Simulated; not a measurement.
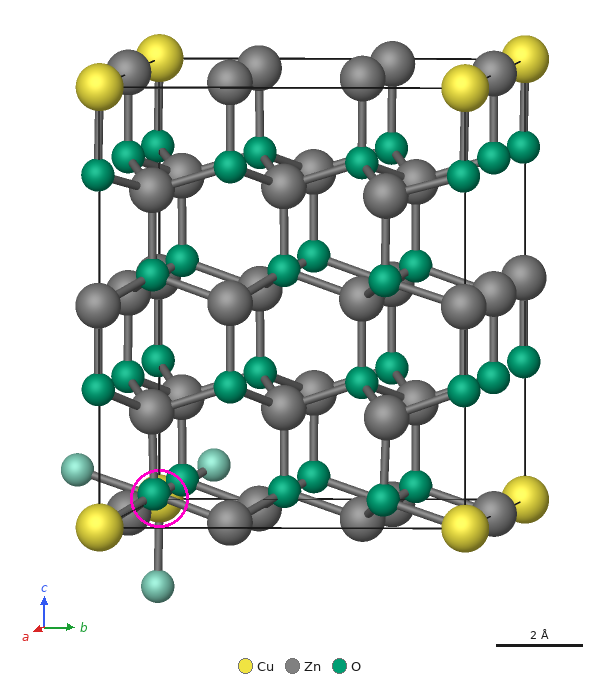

A ball-and-stick picture of a crystal structure, seen slightly off an axis. The cell (the run's own, in a reduced setting) is drawn as a box. The neighbours of the ringed atom that lie outside the box are added in fainter colours.

Unit-cell dimensions: a = 6.50 Å, b = 8.60 Å, c = 10.41 Å, α = 90.00°, β = 90.00°, γ = 100.89°.

Bonding distances used: Cu–O up to 2.57 Å, O–Zn up to 2.44 Å (cut-off distances).

The composition is Zn23CuO24.

Q: Give the coordination environment of Zn.

A: Each Zn has four O in a tetrahedral arrangement at about 1.9 to 2.0 Å.

Q: What is the dimensionality of the bonded network?

A: The bonds build a three-dimensional framework.

The structure was taken from a measured structure from the Crystallography Open Database, repeated into a supercell with a point defect put in. The atoms were relaxed in a fixed cell with DFT, PBE, plane-wave PAW, scalar-relativistic.

At this level of theory the run's own cell isn't at rest (compressed, at 5 GPa), so its distances can differ from those at equilibrium, the more so the softer the solid.

A run of the calculation behind this (48 atoms in its input) took 5.2 min of wall time on 4 threads of Arm Neoverse V1, with a peak memory of 3.9 GiB. The command was `dft run input.yaml --threads 4 --pin off --max-ram 8192MiB --backend cpu --events-out ev --progress --plain --runs-dir out`. The host was shared with other jobs. The program was a development build.
